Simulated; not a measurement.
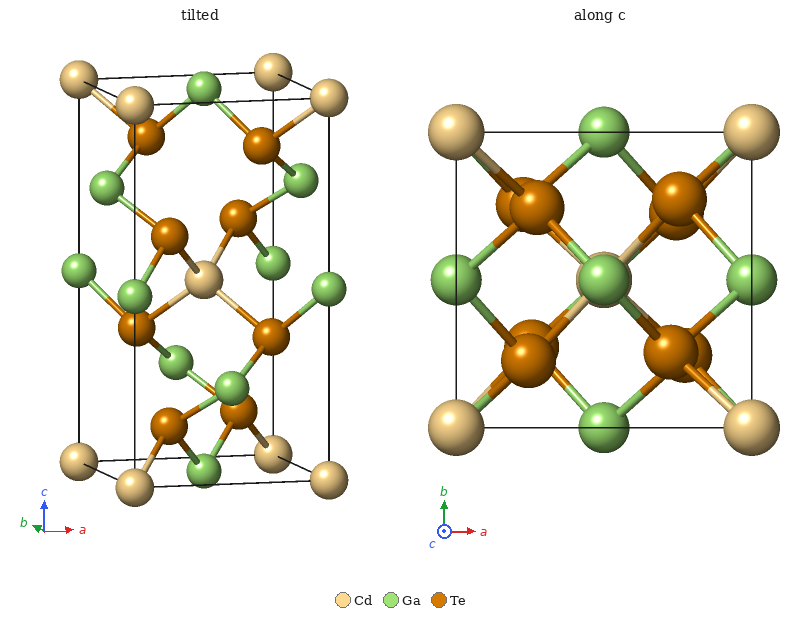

Crystal structure, ball-and-stick style, seen slightly off an axis and along the c axis. Atoms at the boundary of the conventional unit cell (the box) are drawn once for each face, edge or corner they touch.

CdGa2Te4, space group I-4 (No. 82), a = 6.220 Å, b = 6.220 Å, c = 11.876 Å, α = 90.00°, β = 90.00°, γ = 90.00°. The initial geometry was a structure listed in the Materials Project. Earlier steps of the study may have refined or changed the cell and positions. It went into a calculation with the program.

This one geometry was computed with an electronic-structure code (DFT, plane waves, PAW) at six levels of theory: r2SCAN, PBE with spin-orbit coupling, r2SCANh, LDA, PBE and PBE0. It was relaxed beforehand with r2SCAN.

> Which level gives the highest pressure at this volume, and what does that say about its equilibrium volume?

Highest: PBE with spin-orbit coupling (1.4 GPa) and PBE (1.3 GPa), which points to the largest equilibrium volume. Lowest, with the smallest volume: LDA (-2.3 GPa). Levels within 0.5 GPa of each other can't be told apart.

> How does the band gap change with the level of theory?

PBE with spin-orbit coupling: a gap of 0.88 eV, direct; LDA: a gap of 0.97 eV, direct; PBE: a gap of 1.16 eV, direct; r2SCAN: a gap of 1.60 eV, direct; r2SCANh: a gap of 2.08 eV, direct; PBE0: a gap of 2.55 eV, direct.

> Collect the results in a table.

| level | cutoff (eV) | k-mesh of the run's cell | gap (eV) | pressure (GPa) |
| --- | --- | --- | --- | --- |
| r2SCAN | 500 | 6×6×6 | 1.60 | 0.0 |
| PBE with spin-orbit coupling | 420 | 6×6×6 | 0.88 | 1.4 |
| r2SCANh | 500 | 4×4×4 | 2.08 | -0.3 |
| LDA | 420 | 6×6×6 | 0.97 | -2.3 |
| PBE | 420 | 6×6×6 | 1.16 | 1.3 |
| PBE0 | 420 | 4×4×4 | 2.55 | -0.1 |

Gaps are taken on the k-mesh, the band path or extra points of each run.

Timing: 6 timed runs behind this (inputs of 7 atoms) took 8.2 s to 2.3 min of wall time each (median 48 s), on 2 threads of AMD EPYC 7R13 (Zen 3), plus one NVIDIA H100 GPU for 3 of the runs. Among them: LDA single point, 26 s on 2 threads; PBE band structure, 45 s on 2 threads; r2SCAN single point, 51 s on 2 threads; PBE0 single point, 1.7 min on one NVIDIA H100 GPU, with 2 threads; r2SCANh single point, 2.3 min on one NVIDIA H100 GPU, with 2 threads. This isn't a like-for-like benchmark. The hosts were shared with other jobs. The program was a development build.
